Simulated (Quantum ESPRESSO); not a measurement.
**Energy of AlNi₃ along an even scaling of the cell**

System: AlNi₃ (4 atoms in the cell).
Method: Kohn-Sham DFT of a periodic cell, PBEsol, GBRV 1.5 PBEsol, spin-polarised (Quantum ESPRESSO 7.5).

The 7 runs differ only in the geometry, by an even scaling of the cell at fixed fractional positions. The structure derives from a Materials Project entry.

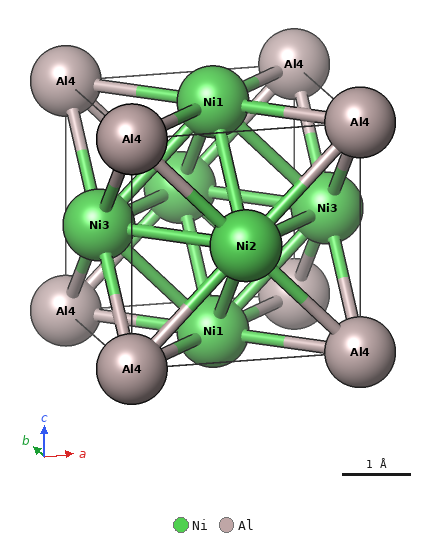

Figure 1. The structure of run 4 (ball-and-stick view of the cell of the calculation, seen slightly off an axis; atoms are numbered from 1 in the order of the input). An atom can appear more than once, as a periodic image.

### Input of run 4
```
&CONTROL
  calculation = 'scf'
  prefix = 'pwscf'
  outdir = './tmp'
  pseudo_dir = './pseudo'
  tstress = .true.
  disk_io = 'nowf'
/
&SYSTEM
  ibrav = 0
  nat = 4
  ntyp = 2
  ecutwfc = 45
  ecutrho = 360
  nbnd = 42
  occupations = 'smearing'
  smearing = 'fd'
  degauss = 0.00367493
  nspin = 2
  starting_magnetization(1) = 0.0556
  starting_magnetization(2) = 0
/
&ELECTRONS
  conv_thr = 8d-10
  electron_maxstep = 120
  mixing_beta = 0.3
/
ATOMIC_SPECIES
Ni    58.6934 ni_pbesol_v1.4.uspp.F.UPF
Al    26.9815 al_pbesol_v1.uspp.F.UPF
CELL_PARAMETERS angstrom
   3.5230547267    0.0000000000    0.0000000000
   0.0000000000    3.5230547267    0.0000000000
   0.0000000000    0.0000000000    3.5230547267
ATOMIC_POSITIONS crystal
Ni     0.5000000000    0.5000000000    0.0000000000
Ni     0.5000000000    0.0000000000    0.5000000000
Ni     0.0000000000    0.5000000000    0.5000000000
Al     0.0000000000    0.0000000000    0.0000000000
K_POINTS automatic
8 8 8 0 0 0
```

Command:
```bash
OMP_NUM_THREADS=1 mpirun -n 2 pw.x -nk 2 -in pw.in > pw.out
```

Run 2 differs from it as follows:
```diff
-   3.5230547267    0.0000000000    0.0000000000
-   0.0000000000    3.5230547267    0.0000000000
-   0.0000000000    0.0000000000    3.5230547267
+   3.4754400422    0.0000000000    0.0000000000
+   0.0000000000    3.4754400422    0.0000000000
+   0.0000000000    0.0000000000    3.4754400422
```

### Results, with one run withheld

```tsv
run	volume per atom (Å³)	free energy per atom, from the lowest run given (meV)	pressure (GPa)
1	10.276	25.89	13.59
2	10.495	?	?
3	10.713	2.25	3.55
4	10.932	0.00	−0.67
5	11.151	3.23	−4.42
6	11.369	11.35	−7.89
7	11.588	23.87	−10.87
```

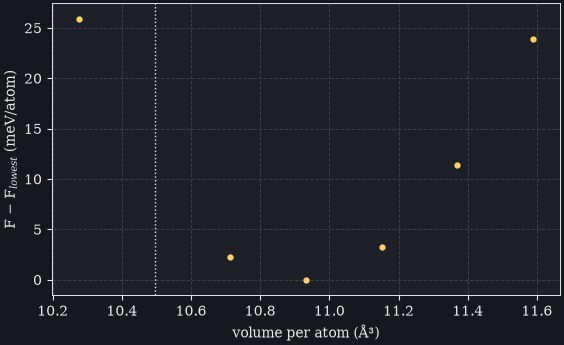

Figure 2. Free energy per atom of the runs given; the dotted line marks run 2.

Estimate the energy of run 2 from the others.

A cubic polynomial in V^(−2/3) (the Birch–Murnaghan form), fitted to the 6 runs given, misses them by at most 0.01 meV per atom. With x = V^(−2/3) − 0.20230 Å⁻², it reads F = 0.34547 − 757.18 x + 3.7374e+05 x² + 5.7494e+05 x³ (meV per atom). At run 2 it gives 10.61 meV per atom, and the run itself gives 10.66. The slope of the fit gives a pressure −dF/dV of 8.56 GPa there, and the run prints 8.30 GPa. The two needn't agree exactly: the fit is approximate, and the printed stress is taken on a finite basis. The fit has its minimum at 10.908 Å³ per atom, where V d²F/dV² gives 203 GPa: the bulk modulus at this level, since symmetry fixes the shape and the positions.

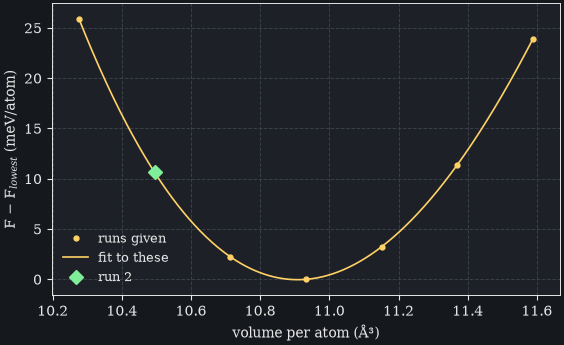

Figure 3. The fit and the withheld run.

### Some lines of the output (run 2)
```
[...]
     total energy              =   -1036.05120114 Ry
     total energy              =   -1036.05172266 Ry
     total energy              =   -1036.05173923 Ry
     total energy              =   -1036.05172462 Ry
     total energy              =   -1036.05174227 Ry
     total energy              =   -1036.05174292 Ry
     total energy              =   -1036.05174453 Ry
     total energy              =   -1036.05174499 Ry
     total energy              =   -1036.05174511 Ry
     the Fermi energy is    16.8936 ev
!    total energy              =   -1036.05174511 Ry
     The total energy is F=E-TS. E is the sum of the following terms:
     Computing stress (Cartesian axis) and pressure
          total   stress  (Ry/bohr**3)                   (kbar)     P=       82.97
```

Cost: 7 timed runs behind this (PBEsol single point; inputs of 4 atoms) needed 31 to 37 s of wall time each (median 35 s), on 2 MPI ranks of Intel Xeon 6975P-C (Granite Rapids). The hosts were shared, so the times are rough.
